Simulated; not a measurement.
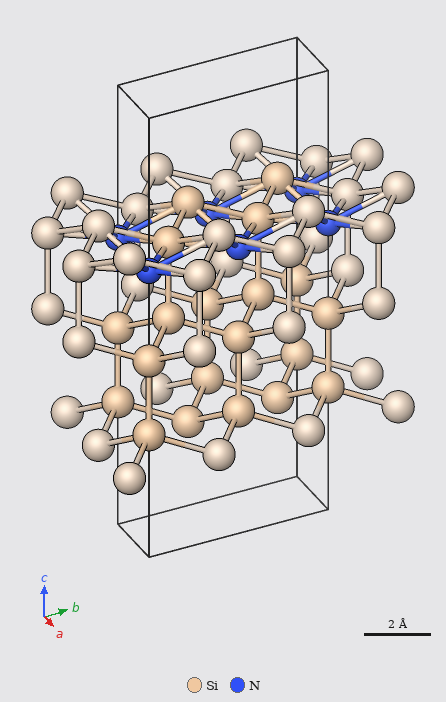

Fig. 1: The structure as given in the input (ball-and-stick view of the 1 × 2 repeat of the cell, with the vacuum cut short, seen slightly off an axis; neighbours outside the cell are drawn fainter). An atom can appear more than once, as a periodic image. Near neighbours in the periodic cell (some may lie outside the picture): Si has 3 Si at 2.35 Å; Si has 4 Si at 2.35 to 2.41 Å; Si has 3 N at 2.24 Å and 4 Si at 2.32 to 2.41 Å; Si has 3 N at 2.42 Å and 3 Si at 2.32 Å; N has 6 Si at 2.24 to 2.42 Å.

# Si$_{6}$N: geometry relaxation (part 1 of 3)

The run: geometry relaxation of Si$_{6}$N (slab, 7 atoms in the cell). Method and program: DFT PBEsol, scalar-relativistic, plane waves, PAW, spin-polarised.

The structure derives from an entry of the Crystallography Open Database. The input holds or restrains some coordinates. It belongs to a series of runs on one base structure; here: N put at a hollow Si-Si site.

Input file:
```yaml
crystal:
  lattice:
    - [3.8417168278, 0.0, 0.0]
    - [-1.9208584139, 3.327024367, 0.0]
    - [0.0, 0.0, 26.0576844733]
  atoms:
    - { symbol: Si, position: [0.3333333333, 0.6666666667, 0.3261993601] }
    - { symbol: Si, position: [0.0, 0.0, 0.3562936366] }
    - { symbol: Si, position: [0.0, 0.0, 0.4465764664] }
    - { symbol: Si, position: [0.6666666667, 0.3333333333, 0.4759187077] }
    - { symbol: Si, position: [0.6666666667, 0.3333333333, 0.5684832977] }
    - { symbol: Si, position: [0.3333333333, 0.6666666667, 0.5943515468] }
    - { symbol: "N", position: [0.0, 0.0, 0.5567426794], spin: 3.0 }
basis:
  ecutwfc: 420
kpoints:
  mp_grid: { grid: [9, 9, 1] }
hamiltonian:
  xc: pbesol
scf:
  occupations: { method: gaussian, width: 0.05 }
output:
  forces: true
  eigenvalues: true
  populations: true
  write_density: true
  write_potential: true
  elf: true
  volumetric_format: npy
magnetization:
  spin_polarized: true
relax:
  adjacent_minimum: "off"
  f_tol: 0.03
  max_steps: 70
  constraints: [{ sites: [0, 1, 2] }]
efield:
  axis: 3
  dipole_correction: true
  ramp_width: 0.04
```

Machine: 1 thread of Intel Xeon @ 2.70GHz, 189 GiB of memory available, shared host.

Launch command:
```bash
dft run input.yaml --threads 1 --pin off --max-ram 2560MiB --backend cpu --events-out ev --progress --plain --runs-dir out
```

Output:
```
Engine: dft, x86_64-unknown-linux-gnu
Pseudopotentials: kind: paw
Pseudopotential: Si, paw, valence charge 4, recommended cutoff 420 eV (normal), Si.paw
Pseudopotential: N, paw, valence charge 5, recommended cutoff 420 eV (normal), N.paw
Functional definition: PBEsol
  exchange = pbesol_x
  correlation = pbesol_c
Crystal: 7 atoms, lattice volume = 333.056 Å³
Basis set: ecut = 420 eV, 6519 PW (Γ), exchange–correlation on 54×54×360 points (8 copies of the dense FFT grid, shifted against one another)
Bands: 23, of which v1, the nominal top of the filled ones, is band 15 counted from 1 (14 counted from 0)
Symmetry: 6 space group operations
k-points: 12 of 81 (time reversal used)
Non-local potential: Si, projectors of the file, l = 0: 2, l = 1: 2, l = 2: 2
Non-local potential: N, projectors of the file, l = 0: 2, l = 1: 2, l = 2: 1
PAW form: soft (Blöchl's): semilocal exchange-correlation on the pseudo side does not see the compensation charge
PAW frozen core: Si, regenerated for the run's functional, and the local potential with it (the file was generated under x = pbe(κ = 0.804, μ = 0.2195149727645171), c = pbe(β = 0.06672455060314922))
PAW frozen core: N, regenerated for the run's functional, and the local potential with it (the file was generated under x = pbe(κ = 0.804, μ = 0.2195149727645171), c = pbe(β = 0.06672455060314922))
PAW one-centre angular grid: Si, 110 points (default); XC on 64 Gauss nodes
PAW one-centre angular grid: N, 110 points (default); XC on 64 Gauss nodes
Initial density: superposition of atomic densities (neutral atoms: chi_scale 0, normalization atom)
Starting moments: Σ|m| = 3 μB on 1 of 7 sites
Initial wavefunctions: pseudopotential atomic-orbital guess
Functional: x = pbesol(κ = 0.804, μ = 0.12345679012345678), c = pbesol(β = 0.046)
SCF iter   1: F=—  HF=-4101.555043 eV  |F-HF|=—  |Δ(HF+E_count)|=         —  Δρ=3.65e-2 (↑1.90e-2 ↓3.65e-2)  dr2=1.59e1  dr2_m=1.61e0  M=0.982 μB ∫|m|=1.504 μB  β_m=0.30  ethr=3.10e-3  p=0.000 e·Å  D=8.27e-9 V/Å  ΔV_dip=-0.00 eV  dr2_dipole=3.13e0  V_vac-E_F(+/−)=6.57/6.57 eV  ⟨swp⟩=11.1  Hψ=4257  notcnv=0  defer=1
efield: sawtooth ramp at fractional position 0.9403 (placed from the atoms, in the widest stretch of the axis that holds none; the zero of the levels goes with the place), width 0.0400; the density the first Hamiltonian is built on has a dipole p = 0.000 e·Å; the dipole correction subtracts the counter field D = 8.27e-9 V/Å, which shifts the + side's vacuum level by -0.00 eV against the − side's; the planar-averaged density in the ramp window peaks in size at 2.8e-8 e/Å³
preconditioner: auto → LDOS  [metal: Δε(μ)=0.046 eV  Ē_g=8.246 eV  σ=0.050 eV  W_gap=0.48  n_scr=14 (ndim 8)  ℏωp=10.8 eV  f_vac=0.557  D(μ)=1.66/eV (n_scr^D=6)]
spin=Collinear: LDOS preconditioning applied to the charge; magnetization (m = ρ↑ − ρ↓) channel mixes plain (no charge-response kernel on spin).
SCF iter   2: F=—  HF=-4101.378368 eV  |F-HF|=—  |Δ(HF+E_count)|=   1.77e-1  Δρ=2.58e-2 (↑1.41e-2 ↓2.58e-2)  dr2=2.48e0  dr2_m=9.61e-1  M=0.907 μB ∫|m|=1.253 μB  β_m=0.30  ethr=3.10e-3  p=-0.031 e·Å  D=-1.69e-2 V/Å  ΔV_dip=0.44 eV  dr2_dipole=5.17e-3  V_vac-E_F(+/−)=5.98/5.55 eV  ⟨swp⟩=3.0  Hψ=1077  notcnv=0  defer=60  κ⁻¹=1.0e0(r=1)
SCF iter   3: F=—  HF=-4101.522012 eV  |F-HF|=—  |Δ(HF+E_count)|=   1.44e-1  Δρ=2.04e-2 (↑1.09e-2 ↓2.04e-2)  dr2=1.22e0  dr2_m=6.46e-1  M=0.675 μB ∫|m|=1.098 μB  β_m=0.30  ethr=3.10e-3  p=-0.022 e·Å  D=-1.21e-2 V/Å  ΔV_dip=0.32 eV  dr2_dipole=3.94e-2  V_vac-E_F(+/−)=5.54/5.23 eV  ⟨swp⟩=1.5  Hψ=571  notcnv=0  defer=60  κ⁻¹=7.8e-3(r=2)
SCF iter   4: F=—  HF=-4101.569951 eV  |F-HF|=—  |Δ(HF+E_count)|=   4.79e-2  Δρ=1.31e-2 (↑1.05e-2 ↓1.31e-2)  dr2=1.38e-1  dr2_m=4.07e-1  M=0.632 μB ∫|m|=0.984 μB  β_m=0.30  ethr=3.10e-3  p=0.019 e·Å  D=1.02e-2 V/Å  ΔV_dip=-0.27 eV  dr2_dipole=2.04e-2  V_vac-E_F(+/−)=4.59/4.85 eV  ⟨swp⟩=3.0  Hψ=1021  notcnv=0  defer=58  κ⁻¹=1.1e-3(r=3)
SCF iter   5: F=—  HF=-4101.705819 eV  |F-HF|=—  |Δ(HF+E_count)|=   1.36e-1  Δρ=1.16e-2 (↑8.10e-3 ↓1.16e-2)  dr2=1.41e-1  dr2_m=2.91e-1  M=0.485 μB ∫|m|=0.873 μB  β_m=0.30  ethr=4.77e-4  p=0.002 e·Å  D=1.21e-3 V/Å  ΔV_dip=-0.03 eV  dr2_dipole=1.56e-2  V_vac-E_F(+/−)=4.79/4.83 eV  ⟨swp⟩=2.9  Hψ=1056  notcnv=0  defer=61  κ⁻¹=5.3e-4(r=4)
SCF iter   6: F=—  HF=-4101.790285 eV  |F-HF|=—  |Δ(HF+E_count)|=   8.45e-2  Δρ=9.31e-3 (↑6.94e-3 ↓9.31e-3)  dr2=9.23e-2  dr2_m=1.98e-1  M=0.427 μB ∫|m|=0.784 μB  β_m=0.30  ethr=4.77e-4  p=0.004 e·Å  D=2.01e-3 V/Å  ΔV_dip=-0.05 eV  dr2_dipole=1.72e-2  V_vac-E_F(+/−)=4.71/4.76 eV  ⟨swp⟩=1.6  Hψ=574  notcnv=0  defer=61  κ⁻¹=1.1e-4(r=5)
SCF iter   7: F=—  HF=-4101.842149 eV  |F-HF|=—  |Δ(HF+E_count)|=   5.19e-2  Δρ=7.16e-3 (↑5.91e-3 ↓7.16e-3)  dr2=1.45e-2  dr2_m=1.30e-1  M=0.423 μB ∫|m|=0.710 μB  β_m=0.30  ethr=3.18e-4  p=0.007 e·Å  D=3.92e-3 V/Å  ΔV_dip=-0.10 eV  dr2_dipole=8.83e-4  V_vac-E_F(+/−)=4.64/4.74 eV  ⟨swp⟩=1.8  Hψ=688  notcnv=0  defer=60  κ⁻¹=1.5e-5(r=6)
SCF iter   8: F=—  HF=-4101.879657 eV  |F-HF|=—  |Δ(HF+E_count)|=   3.75e-2  Δρ=5.51e-3 (↑5.46e-3 ↓5.51e-3)  dr2=4.71e-3  dr2_m=9.16e-2  M=0.397 μB ∫|m|=0.657 μB  β_m=0.69  ethr=5.01e-5  p=0.004 e·Å  D=1.91e-3 V/Å  ΔV_dip=-0.05 eV  dr2_dipole=1.33e-3  V_vac-E_F(+/−)=4.61/4.66 eV  ⟨swp⟩=2.2  Hψ=909  notcnv=0  defer=56
Mixer restart at iter 8: flushing history
spin-set hold released at iteration 8 (site moments contracting): the magnetisation degrees of freedom join the quasi-Newton model from the next iteration; the mixer history was flushed
SCF iter   9: F=—  HF=-4101.928444 eV  |F-HF|=—  |Δ(HF+E_count)|=   4.88e-2  Δρ=3.69e-3 (↑3.32e-3 ↓3.69e-3)  dr2=1.35e-2  dr2_m=3.71e-2  M=0.341 μB ∫|m|=0.558 μB  β_m=0.60  ethr=1.62e-5  p=0.003 e·Å  D=1.49e-3 V/Å  ΔV_dip=-0.04 eV  dr2_dipole=4.09e-3  V_vac-E_F(+/−)=4.61/4.65 eV  ⟨swp⟩=2.0  Hψ=910  notcnv=0  defer=56
density mixer auto → msr1: a metal under ldos (density of states about μ 0.97 of a free-electron gas's, 14 screened modes)
SCF iter  10: F=—  HF=-4101.972088 eV  |F-HF|=—  |Δ(HF+E_count)|=   4.36e-2  Δρ=1.02e-3 (↑1.02e-3 ↓6.95e-4)  dr2=2.38e-2  dr2_m=1.96e-3  M=0.291 μB ∫|m|=0.396 μB  β_m=0.80  ethr=1.62e-5  p=0.000 e·Å  D=1.49e-4 V/Å  ΔV_dip=-0.00 eV  dr2_dipole=8.85e-3  V_vac-E_F(+/−)=4.63/4.63 eV  ⟨swp⟩=3.1  Hψ=1284  notcnv=0  defer=56
SCF iter  11: F=—  HF=-4101.980808 eV  |F-HF|=—  |Δ(HF+E_count)|=   8.72e-3  Δρ=7.05e-4 (↑7.05e-4 ↓5.89e-4)  dr2=2.41e-3  dr2_m=1.19e-3  M=0.366 μB ∫|m|=0.404 μB  β_m=0.90  ethr=1.62e-5  p=-0.001 e·Å  D=-5.54e-4 V/Å  ΔV_dip=0.01 eV  dr2_dipole=6.70e-4  V_vac-E_F(+/−)=4.64/4.63 eV  ⟨swp⟩=2.1  Hψ=1034  notcnv=0  defer=54
SCF iter  12: F=—  HF=-4101.987702 eV  |F-HF|=—  |Δ(HF+E_count)|=   6.89e-3  Δρ=8.87e-4 (↑6.33e-4 ↓8.87e-4)  dr2=1.48e-2  dr2_m=1.63e-3  M=0.531 μB ∫|m|=0.534 μB  β_m=0.95  ethr=8.31e-6  p=-0.002 e·Å  D=-1.34e-3 V/Å  ΔV_dip=0.03 eV  dr2_dipole=5.91e-3  V_vac-E_F(+/−)=4.65/4.62 eV  ⟨swp⟩=2.0  Hψ=868  notcnv=0  defer=54  recentre
SCF iter  13: F=—  HF=-4101.989111 eV  |F-HF|=—  |Δ(HF+E_count)|=   1.41e-3  Δρ=9.31e-4 (↑6.55e-4 ↓9.31e-4)  dr2=1.60e-2  dr2_m=1.79e-3  M=0.565 μB ∫|m|=0.569 μB  β_m=0.97  ethr=8.31e-6  p=-0.002 e·Å  D=-1.33e-3 V/Å  ΔV_dip=0.03 eV  dr2_dipole=6.56e-3  V_vac-E_F(+/−)=4.65/4.62 eV  ⟨swp⟩=1.0  Hψ=515  notcnv=0  defer=54
SCF iter  14: F=-4102.001849 eV  HF=-4102.003207 eV  |F-HF|=1.36e-3  |Δ(HF+E_count)|=   1.41e-2  Δρ=9.42e-4 (↑6.59e-4 ↓9.42e-4)  dr2=5.78e-3  dr2_m=1.54e-3  M=0.779 μB ∫|m|=0.790 μB  β_m=0.65  ethr=8.31e-6  p=-0.004 e·Å  D=-2.03e-3 V/Å  ΔV_dip=0.05 eV  dr2_dipole=4.25e-4  V_vac-E_F(+/−)=4.66/4.61 eV  ⟨swp⟩=3.0  Hψ=1082  notcnv=0  defer=54
SCF iter  15: F=-4101.990662 eV  HF=-4102.006707 eV  |F-HF|=1.60e-2  |Δ(HF+E_count)|=   3.50e-3  Δρ=8.34e-4 (↑8.34e-4 ↓7.46e-4)  dr2=1.43e-2  dr2_m=1.66e-3  M=0.807 μB ∫|m|=0.849 μB  β_m=0.99  ethr=8.31e-6  p=-0.003 e·Å  D=-1.62e-3 V/Å  ΔV_dip=0.04 eV  dr2_dipole=5.15e-3  V_vac-E_F(+/−)=4.71/4.67 eV  ⟨swp⟩=3.4  Hψ=1374  notcnv=0  defer=60  recentre
SCF iter  16: F=-4101.996094 eV  HF=-4102.004637 eV  |F-HF|=8.54e-3  |Δ(HF+E_count)|=   2.07e-3  Δρ=8.03e-4 (↑7.63e-4 ↓8.03e-4)  dr2=1.11e-2  dr2_m=1.40e-3  M=0.764 μB ∫|m|=0.774 μB  β_m=0.72  ethr=8.31e-6  p=-0.006 e·Å  D=-3.40e-3 V/Å  ΔV_dip=0.09 eV  dr2_dipole=1.83e-3  V_vac-E_F(+/−)=4.69/4.60 eV  ⟨swp⟩=3.4  Hψ=1358  notcnv=0  defer=58
SCF iter  17: F=-4102.005520 eV  HF=-4102.008012 eV  |F-HF|=2.49e-3  |Δ(HF+E_count)|=   3.37e-3  Δρ=4.64e-4 (↑4.41e-4 ↓4.64e-4)  dr2=3.07e-3  dr2_m=5.34e-4  M=0.777 μB ∫|m|=0.790 μB  β_m=0.14  ethr=8.31e-6  p=-0.004 e·Å  D=-2.25e-3 V/Å  ΔV_dip=0.06 eV  dr2_dipole=9.06e-4  V_vac-E_F(+/−)=4.67/4.61 eV  ⟨swp⟩=2.3  Hψ=831  notcnv=0  defer=58
SCF iter  18: F=-4102.008920 eV  HF=-4102.009679 eV  |F-HF|=7.58e-4  |Δ(HF+E_count)|=   1.67e-3  Δρ=1.70e-4 (↑1.70e-4 ↓1.46e-4)  dr2=7.30e-4  dr2_m=6.08e-5  M=0.793 μB ∫|m|=0.810 μB  β_m=0.41  ethr=8.31e-6  p=-0.003 e·Å  D=-1.62e-3 V/Å  ΔV_dip=0.04 eV  dr2_dipole=2.30e-4  V_vac-E_F(+/−)=4.67/4.63 eV  ⟨swp⟩=2.5  Hψ=814  notcnv=0  defer=58
SCF iter  19: F=-4102.005096 eV  HF=-4102.009347 eV  |F-HF|=4.25e-3  |Δ(HF+E_count)|=   3.32e-4  Δρ=2.70e-4 (↑1.86e-4 ↓2.70e-4)  dr2=3.37e-3  dr2_m=1.35e-4  M=0.799 μB ∫|m|=0.821 μB  β_m=0.41  ethr=2.52e-6  p=-0.004 e·Å  D=-1.95e-3 V/Å  ΔV_dip=0.05 eV  dr2_dipole=1.37e-3  V_vac-E_F(+/−)=4.69/4.64 eV  ⟨swp⟩=2.8  Hψ=974  notcnv=0  defer=58  recentre
SCF iter  20: F=-4102.009567 eV  HF=-4102.009868 eV  |F-HF|=3.01e-4  |Δ(HF+E_count)|=   5.21e-4  Δρ=7.59e-5 (↑7.59e-5 ↓6.29e-5)  dr2=2.46e-4  dr2_m=1.02e-5  M=0.792 μB ∫|m|=0.810 μB  β_m=0.71  ethr=2.52e-6  p=-0.003 e·Å  D=-1.82e-3 V/Å  ΔV_dip=0.05 eV  dr2_dipole=9.15e-5  V_vac-E_F(+/−)=4.67/4.63 eV  ⟨swp⟩=2.0  Hψ=840  notcnv=0  defer=58
SCF iter  21: F=-4102.009750 eV  HF=-4102.009888 eV  |F-HF|=1.39e-4  |Δ(HF+E_count)|=   2.02e-5  Δρ=3.72e-5 (↑3.72e-5 ↓2.77e-5)  dr2=1.03e-4  dr2_m=5.65e-7  M=0.791 μB ∫|m|=0.809 μB  β_m=0.66  ethr=8.47e-7  p=-0.003 e·Å  D=-1.44e-3 V/Å  ΔV_dip=0.04 eV  dr2_dipole=4.41e-5  V_vac-E_F(+/−)=4.67/4.63 eV  ⟨swp⟩=1.8  Hψ=675  notcnv=0  defer=58
SCF iter  22: F=-4102.009860 eV  HF=-4102.009886 eV  |F-HF|=2.57e-5  |Δ(HF+E_count)|=   2.41e-6  Δρ=1.67e-5 (↑1.67e-5 ↓1.56e-5)  dr2=2.03e-5  dr2_m=1.52e-7  M=0.792 μB ∫|m|=0.810 μB  β_m=0.83  ethr=7.76e-8  p=-0.003 e·Å  D=-1.52e-3 V/Å  ΔV_dip=0.04 eV  dr2_dipole=8.61e-6  V_vac-E_F(+/−)=4.67/4.63 eV  ⟨swp⟩=23.2  Hψ=6079  notcnv=0
SCF iter  23: F=-4102.009887 eV  HF=-4102.009887 eV  |F-HF|=3.47e-7  |Δ(HF+E_count)|=   8.11e-7  Δρ=5.22e-6 (↑3.92e-6 ↓5.22e-6)  dr2=4.59e-7  dr2_m=2.32e-8  M=0.792 μB ∫|m|=0.810 μB  ethr=7.01e-8  p=-0.003 e·Å  D=-1.58e-3 V/Å  ΔV_dip=0.04 eV  dr2_dipole=1.83e-8  V_vac-E_F(+/−)=4.67/4.63 eV  ⟨swp⟩=14.1  Hψ=4584  notcnv=0
at 2 of the mixer's solves, the last at iteration 14, it left a direction of its history that read negative out of its fit and stepped the other way along it
SCF 1 converged in 23 iterations: F = -4102.009887 eV  dr2 = 4.59e-7
  greatest PAW one-centre occupation: 0.833 electrons in one spin orbital (limit 2), on the N atom at site 6 (counted from 0), in its partial waves of l = 0
relax step   1: F+E_penalty+E_count = -4102.00988688 eV  Δ(F+E_penalty+E_count) = +0.000e0 eV  max|allowed force component| = 1.051e0 eV/Å  Δτ_max = 0.0000 Å  (23 SCF iters, dr2 threshold 2.25e-5 eV, accepted)
Initial density: handed on by an earlier stage of this run
Starting moments: Σ|m| = 3 μB on 1 of 7 sites; this step starts from the density that it was given
Initial wavefunctions: those handed on with the density
iter 1 solved again at ethr=7.46e-5 eV; its pass at ethr=3.10e-3 eV (dr2=2.16e-2 eV) is discarded
```

The PBEsol relaxation behind this (7 atoms in its input) took 5.3 min of wall time on one thread of Intel Xeon at 2.7 GHz. The machine was shared, so the time is rough. The program was a development build.
